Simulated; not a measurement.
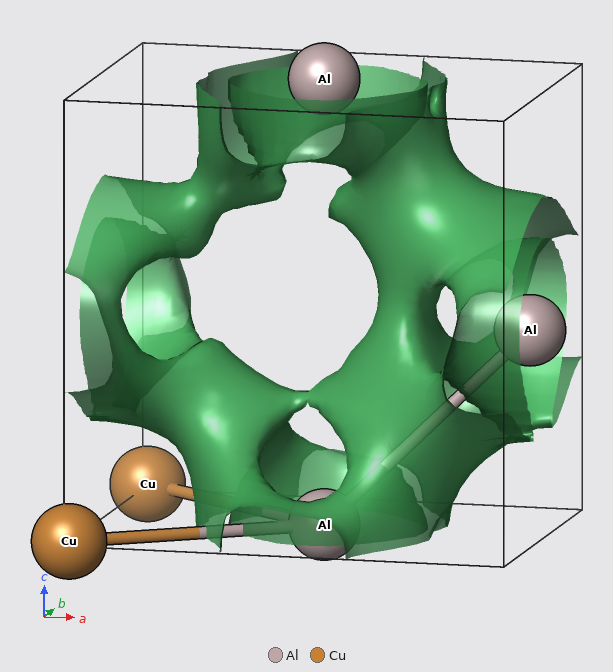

Al2Cu. Isosurface of the ELF at 0.55 (green), seen slightly off an axis. Core shells and regions of very low density are left out. Sticks mark near contacts.

Space group Pm; a point of a scan over the structure, not its minimum; a cell that goes back to a database of computed crystals (as listed there, or changed since), not necessarily the ambient phase; not relaxed (largest force 1.7 eV/Å); computed without spin polarisation; PAW files of the earlier set (soft_1).

Level of theory: DFT PBE, scalar-relativistic, plane waves, PAW.

In a PAW calculation such maps are meaningful between the atoms, not at the nuclei.

**Identify the bonds, lone pairs and shells in this picture.**

At this value the surface marks out one network that runs through the whole crystal, counted in one cell of 3 atoms. Regions shared between cells count once.

Values along some short contacts:
Al–Cu (2.37 Å): the ELF peaks at about 0.60 between the atoms. Al–Al (2.70 Å): the ELF peaks at about 0.75 between the atoms.

**Does the calculation give a band gap?**

It is metallic or semimetallic at this level of theory: no gap opens.

Cost: the PBE single point behind this (3 atoms in its input) needed 60 s (wall time) on 2 threads of Arm Neoverse N1, with a peak memory of 0.71 GiB. The command was `dft run input.yaml --threads 2 --pin off --max-ram 4096MiB --backend cpu --events-out ev --progress --plain --runs-dir out`. The host was shared with other jobs. The program was a development build.
